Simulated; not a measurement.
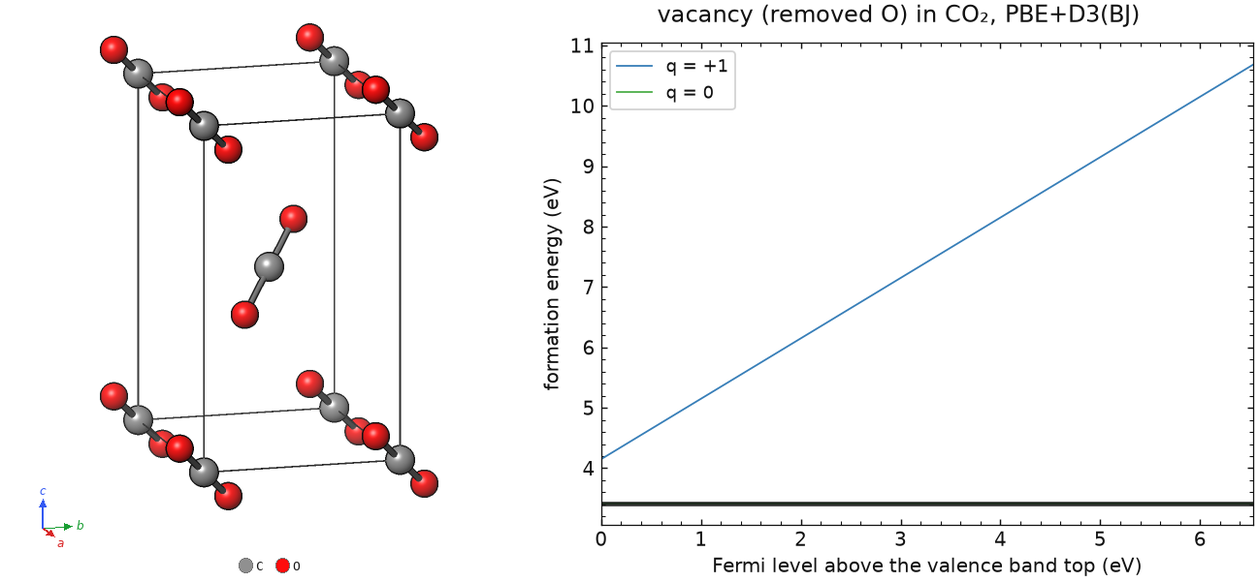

Calculation: charge states of a point defect in a periodic supercell, each relaxed, energies over the elements' standard states with the Fermi level at the host's valence band top, point-charge and potential alignment terms added, no band filling term, levels over that top; plane waves with PAW datasets; energies extrapolated to zero smearing. Level: PBE with D3(BJ), allowed.

- host atoms in supercell: 48
- wave cutoff: 420 eV
- k mesh: 2×2×2
- occupations: Gaussian
- smearing width: 0.01 eV
- k shift: (0, 0, 0) (mesh steps)
- start displacement: 0 Å
- defect kind: vacancy
- removed element: O
- added element: none
- defect place: (0.8133, 0.1867, 0.8966) (fraction of the host cell vector)
- host gap: 6.533 eV
- static dielectric xx yy zz: (1.77, 2.3, 2.09)

Cell as given: a = 3.759 Å, b = 3.759 Å, c = 6.743 Å, α = 90.00°, β = 90.00°, γ = 83.91°; 6 atoms.

Figure. Formation energy of each charge state against the Fermi level for vacancy (removed O) in CO₂. The thick line follows the lowest charge state; the axis spans the host's computed gap. The cell is drawn beside the plot.

Of the charges run, 0 is the lowest at every Fermi level in the gap, so no transition level between them lies inside it. Of the charges run, the lowest is 0 at the valence band top, 0 at mid-gap and 0 at the conduction band bottom, 6.53 eV higher. With the Fermi level at mid-gap the formation energy is 3.4 eV against the elements' standard states.

Caveats: charged cell in a neutralising background; coarse k mesh; fractional moment from partly filled bands; narrow smearing for a metal; potential alignment in doubt; small supercell; symmetry that the supercell leaves at the site kept.

Wall time of the runs: PBE+D3(BJ) single point (48 atoms), 5 s on 4 threads of Intel Xeon 6975P-C (Granite Rapids); PBE+D3(BJ) relaxation (2 runs, 47 atoms), 3.8 to 10 min each on 4 threads of Arm Neoverse V1. Launch command: `dft run input.yaml --threads 4 --pin off --max-ram 6144MiB --backend cpu --events-out ev --progress --plain --runs-dir out`. Each time covers all that its run computed. The machines were shared, so the times are rough. The program was a development build.
